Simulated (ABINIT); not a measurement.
Geometry relaxation, with input and output: As (part 1 of 2)

As (Pm-3m, 1 atom in the cell), computed with Kohn-Sham DFT of a periodic cell, PBEsol, PseudoDojo NC SR PBEsol v0.4.1 standard, no spin polarisation (ABINIT 10.8.3).

The structure derives from a Materials Project entry.

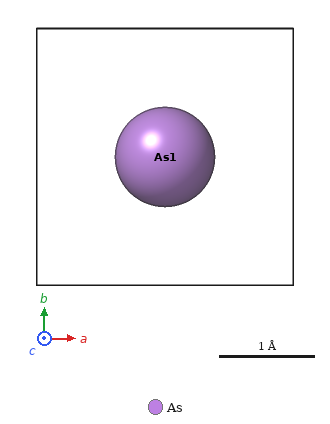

The structure as given in the input (ball-and-stick view of the cell of the calculation, along the c axis; atoms are numbered from 1 in the order of the input). An atom can appear more than once, as a periodic image.

## Input
```
# Pseudopotentials
pp_dirpath "./"
pseudos "As.upf"

# Structure
acell 3*1.0 Angstrom
rprim
     2.7036817444     0.0000000000     0.0000000000
     0.0000000000     2.7036817444     0.0000000000
     0.0000000000     0.0000000000     2.7036817444
ntypat 1
znucl 33
natom 1
typat 1
chkprim 0
chksymtnons 0
tolsym 1.0e-6
xred
            1/2            1/2            1/2

# Plane-wave basis
ecut 42.0
ecutsm 0.5

# k points
kptopt 1
ngkpt 8 8 8
nshiftk 1
shiftk 0.0 0.0 0.0

# Exchange and correlation
ixc -116133

# Bands and occupations
nband 12
occopt 3
tsmear 0.05 eV

# SCF cycle
nstep 80
tolvrs 1.0e-12

# Output
iomode 3
prteig 0
prtebands 0
prtwf 0
prtden 0

# Relaxation
ionmov 2
optcell 2
ntime 50
tolmxf 2.0e-5
dilatmx 1.08
```

Hardware: 4 threads of Arm Neoverse V2, 24 GiB of memory available, shared host.

Command:
```bash
mpirun --bind-to none -np 4 abinit run.abi > log 2>&1
```

## Log
```
.Version 10.8.3 of ABINIT
 Symmetries : space group Pm -3 m (#221); Bravais cP (primitive cubic)
================================================================================
 Values of the parameters that define the memory need of the present run
     intxc =       0    ionmov =       2      iscf =       7    lmnmax =       6
     lnmax =       6     mgfft =      36  mpssoang =       3    mqgrid =    3001
     natom =       1  nloc_mem =       1    nspden =       1   nspinor =       1
    nsppol =       1      nsym =      48    n1xccc =    2501    ntypat =       1
    occopt =       3   xclevel =       2
       mpw =        2224          nfft =       46656          nkpt =          35
================================================================================
================================================================================

--------------------------------------------------------------------------------
------------- Echo of variables that govern the present computation ------------
--------------------------------------------------------------------------------
 -outvars: echo values of preprocessed input variables --------
            acell      1.8897261259E+00  1.8897261259E+00  1.8897261259E+00 Bohr
              amu      7.49215900E+01
          chkprim           0
      chksymtnons           0
          dilatmx      1.08000000E+00
             ecut      4.20000000E+01 Hartree
           ecutsm      5.00000000E-01 Hartree
           ionmov           2
              ixc     -116133
         kptrlatt        8    0    0      0    8    0      0    0    8
          kptrlen      4.08737442E+01
            natom           1
            nband          12
            ngfft          36      36      36
             nkpt          35
            nstep          80
             nsym          48
            ntime          50
           ntypat           1
           occopt           3
          optcell           2
           prtden           0
        prtebands           0
           prteig           0
            prtwf           0
            rprim      2.7036817444E+00  0.0000000000E+00  0.0000000000E+00
                       0.0000000000E+00  2.7036817444E+00  0.0000000000E+00
                       0.0000000000E+00  0.0000000000E+00  2.7036817444E+00
          spgroup         221
           tolmxf      2.00000000E-05
           tolsym      1.00000000E-06
           tolvrs      1.00000000E-12
           tsmear      1.83746611E-03 Hartree
            typat      1
           xangst      1.3518408722E+00  1.3518408722E+00  1.3518408722E+00
            xcart      2.5546090143E+00  2.5546090143E+00  2.5546090143E+00
             xred      5.0000000000E-01  5.0000000000E-01  5.0000000000E-01
            znucl       33.00000

================================================================================

 chkinp: Checking input parameters for consistency.

================================================================================
== DATASET  1 ==================================================================

--- !DatasetInfo
iteration_state: {dtset: 1, }
dimensions: {natom: 1, nkpt: 35, mband: 12, nsppol: 1, nspinor: 1, nspden: 1, mpw: 2224, }
cutoff_energies: {ecut:  42.0, pawecutdg:  -1.0, }
electrons: {nelect:   1.50000000E+01, charge:   0.00000000E+00, occopt:   3.00000000E+00, tsmear:   1.83746611E-03, }
meta: {optdriver: 0, ionmov: 2, optcell: 2, iscf: 7, paral_kgb: 0, }
...

 Real(R)+Recip(G) space primitive vectors, cartesian coordinates (Bohr,Bohr^-1):
 R(1)=  5.1092180  0.0000000  0.0000000  G(1)=  0.1957247  0.0000000  0.0000000
 R(2)=  0.0000000  5.1092180  0.0000000  G(2)=  0.0000000  0.1957247  0.0000000
 R(3)=  0.0000000  0.0000000  5.1092180  G(3)=  0.0000000  0.0000000  0.1957247
 Unit cell volume ucvol=  1.3337158E+02 bohr^3
 Angles (23,13,12)=  9.00000000E+01  9.00000000E+01  9.00000000E+01 degrees

 getcut: wavevector=  0.0000  0.0000  0.0000  ngfft=  36  36  36
         ecut(hartree)=     48.989   => boxcut(ratio)=   2.23632

 getcut : COMMENT -
  Note that boxcut > 2.2 ; recall that boxcut=Gcut(box)/Gcut(sphere) = 2
  is sufficient for exact treatment of convolution.
  Such a large boxcut is a waste : you could raise ecut
  e.g. ecut=   61.249971 Hartrees makes boxcut=2

--- Pseudopotential description ------------------------------------------------
- pspini: atom type   1  psp file is ./As.upf
  33.00000  15.00000  180301                  znucl, zion, pspdat
12 -116133 2 -1 1342                          pspcod,pspxc,lmax,lloc,mmax
     nproj     2     2     2

   4.31873304E+02                                ecore*ucvol(ha*bohr**3)
--------------------------------------------------------------------------------

================================================================================

=== [ionmov= 2] Broyden-Fletcher-Goldfarb-Shanno method (forces)
================================================================================

--- Iteration: ( 1/50) Internal Cycle: (1/1)
--------------------------------------------------------------------------------

---SELF-CONSISTENT-FIELD CONVERGENCE--------------------------------------------

--- !BeginCycle
iteration_state: {dtset: 1, itime: 1, icycle: 1, }
solver: {iscf: 7, nstep: 80, nline: 4, wfoptalg: 0, }
tolerances: {tolvrs: 1.00E-12, }
...

     iter   Etot(hartree)      deltaE(h)  residm     vres2
 ETOT  1  -105.70877724676    -1.057E+02 1.290E+00 5.369E-01
 ETOT  2  -105.92930580207    -2.205E-01 2.769E-02 1.477E-01
 ETOT  3  -105.92934690497    -4.110E-05 9.348E-03 6.880E-03
 ETOT  4  -105.92934751435    -6.094E-07 3.804E-03 1.060E-03
 ETOT  5  -105.92934778842    -2.741E-07 2.854E-03 2.945E-06
 ETOT  6  -105.92934778936    -9.443E-10 8.463E-04 5.121E-09
 ETOT  7  -105.92934778936    -8.527E-14 1.365E-03 1.861E-10
 ETOT  8  -105.92934778937    -1.918E-12 6.508E-04 6.304E-12
 ETOT  9  -105.92934778937    -2.316E-12 4.129E-04 9.982E-14

 At SCF step    9       vres2   =  9.98E-14 < tolvrs=  1.00E-12 =>converged.

 Cartesian components of stress tensor (hartree/bohr^3)
  sigma(1 1)=  1.48345844E-05  sigma(3 2)=  0.00000000E+00
  sigma(2 2)=  1.48345844E-05  sigma(3 1)=  0.00000000E+00
  sigma(3 3)=  1.48345844E-05  sigma(2 1)=  0.00000000E+00

--- !ResultsGS
iteration_state: {dtset: 1, itime: 1, icycle: 1, }
comment   : Summary of ground state results
lattice_vectors:
- [  5.1092180,   0.0000000,   0.0000000, ]
- [  0.0000000,   5.1092180,   0.0000000, ]
- [  0.0000000,   0.0000000,   5.1092180, ]
lattice_lengths: [   5.10922,    5.10922,    5.10922, ]
lattice_angles: [ 90.000,  90.000,  90.000, ] # degrees, (23, 13, 12)
lattice_volume:   1.3337158E+02
convergence: {deltae: -2.316E-12, res2:  9.982E-14, residm:  4.129E-04, diffor: null, }
etotal    :  -1.05929348E+02
entropy   :   0.00000000E+00
fermie    :   2.18982960E-01
cartesian_stress_tensor: # hartree/bohr^3
- [  1.48345844E-05,   0.00000000E+00,   0.00000000E+00, ]
- [  0.00000000E+00,   1.48345844E-05,   0.00000000E+00, ]
- [  0.00000000E+00,   0.00000000E+00,   1.48345844E-05, ]
pressure_GPa:  -4.3645E-01
xred      :
- [  5.0000E-01,   5.0000E-01,   5.0000E-01, As]
cartesian_forces: # hartree/bohr
- [ -0.00000000E+00,  -0.00000000E+00,  -0.00000000E+00, ]
force_length_stats: {min:   0.00000000E+00, max:   0.00000000E+00, mean:   0.00000000E+00, }
...

 Integrated electronic density in atomic spheres:
 ------------------------------------------------
 Atom  Sphere_radius  Integrated_density
    1        2.00000         12.26564426

---OUTPUT-----------------------------------------------------------------------

 Cartesian coordinates (xcart) [bohr]
  2.55460901426630E+00  2.55460901426630E+00  2.55460901426630E+00
 Reduced coordinates (xred)
  5.00000000000000E-01  5.00000000000000E-01  5.00000000000000E-01
 Cartesian forces (fcart) [Ha/bohr]; max,rms= 0.00000E+00 0.00000E+00 (free atoms)
 -0.00000000000000E+00 -0.00000000000000E+00 -0.00000000000000E+00
 Gradient of E wrt nuclear positions in reduced coordinates (gred)
  0.00000000000000E+00  0.00000000000000E+00  0.00000000000000E+00
 Scale of Primitive Cell (acell) [bohr]
  1.88972612590778E+00  1.88972612590778E+00  1.88972612590778E+00
 Real space primitive translations (rprimd) [bohr]
  5.10921802853261E+00  0.00000000000000E+00  0.00000000000000E+00
  0.00000000000000E+00  5.10921802853261E+00  0.00000000000000E+00
  0.00000000000000E+00  0.00000000000000E+00  5.10921802853261E+00
 Unitary Cell Volume (ucvol) [Bohr^3]=  1.33371583622040E+02
 Angles (23,13,12)= [degrees]
  9.00000000000000E+01  9.00000000000000E+01  9.00000000000000E+01
 Lengths [Bohr]
  5.10921802853261E+00  5.10921802853261E+00  5.10921802853261E+00
 Stress tensor in cartesian coordinates (strten) [Ha/bohr^3]
  1.48345843704843E-05  0.00000000000000E+00  0.00000000000000E+00
  0.00000000000000E+00  1.48345843704982E-05  0.00000000000000E+00
  0.00000000000000E+00  0.00000000000000E+00  1.48345843704774E-05
 Total energy (etotal) [Ha]= -1.05929347789369E+02

--- Iteration: ( 2/50) Internal Cycle: (1/1)
--------------------------------------------------------------------------------

---SELF-CONSISTENT-FIELD CONVERGENCE--------------------------------------------

--- !BeginCycle
iteration_state: {dtset: 1, itime: 2, icycle: 1, }
solver: {iscf: 7, nstep: 80, nline: 4, wfoptalg: 0, }
tolerances: {tolvrs: 1.00E-12, }
...

     iter   Etot(hartree)      deltaE(h)  residm     vres2
 ETOT  1  -105.92933311802    -1.059E+02 2.097E-04 2.056E-01
 ETOT  2  -105.92934963181    -1.651E-05 1.102E-04 3.323E-03
 ETOT  3  -105.92935003806    -4.063E-07 9.697E-05 3.555E-04
 ETOT  4  -105.92935006651    -2.845E-08 5.014E-05 6.551E-06
 ETOT  5  -105.92935006711    -5.936E-10 4.757E-05 5.461E-08
 ETOT  6  -105.92935006711    -3.254E-12 2.192E-05 1.624E-10
 ETOT  7  -105.92935006711     3.539E-12 2.325E-05 1.230E-12
 ETOT  8  -105.92935006711    -2.942E-12 8.089E-06 1.232E-15
```

Run time: the PBEsol cell relaxation behind this took 14 s (wall time) on 4 MPI ranks of Arm Neoverse V2. The machine was shared, so the time is rough.
